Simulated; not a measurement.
SiMo3

```xyz
8
Lattice="4.9065 0.0000 0.0000 0.0000 4.9065 0.0000 0.0000 0.0000 4.9065" Properties=species:S:1:pos:R:3 pbc="T T T"
Si    0.0000    0.0000    0.0000
Si    2.4532    2.4532    2.4532
Mo    1.2266    0.0000    2.4532
Mo    2.4532    3.6798    0.0000
Mo    3.6798    0.0000    2.4532
Mo    2.4532    1.2266    0.0000
Mo    0.0000    2.4532    3.6798
Mo    0.0000    2.4532    1.2266
```

Space group Pm-3n; computed without spin polarisation.

These are results of an electronic-structure code, DFT PBE, scalar-relativistic, plane waves, PAW, not measurements.

Question: Predict the valence pseudo-density and electron localisation function between the atoms.

Answer: Mo–Mo (2.45 Å): ρ at the midpoint is about 0.63 e/Å³; the ELF is about 0.30 at the midpoint.
Si–Mo (2.74 Å): ρ is about 0.31 e/Å³ halfway; the ELF peaks at about 0.65 in the valence shell of Si, 0.9 Å from its nucleus, and is about 0.30 at the midpoint.

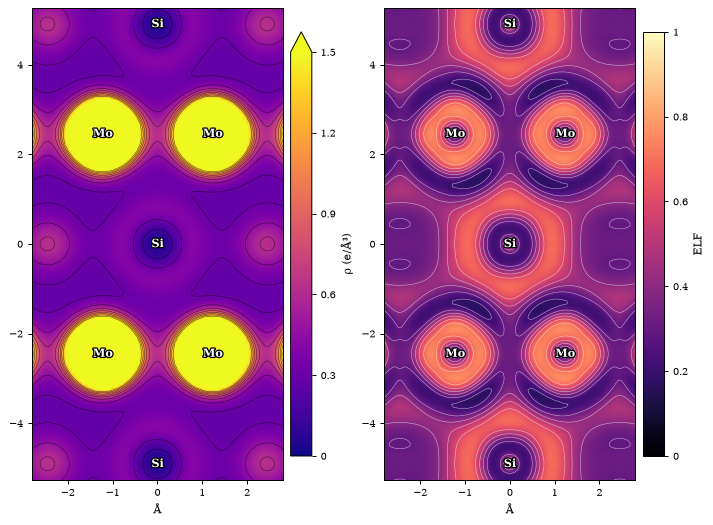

Computed valence pseudo-density and electron localisation function on the (010) plane of the conventional cell, in this order. 

The PBE single point behind this (8 atoms in its input) needed 4.9 s on 2 threads of Intel Xeon Platinum 8488C (Sapphire Rapids), with a peak memory of 0.54 GiB. The host was shared, so the time is rough. The program was a development build.
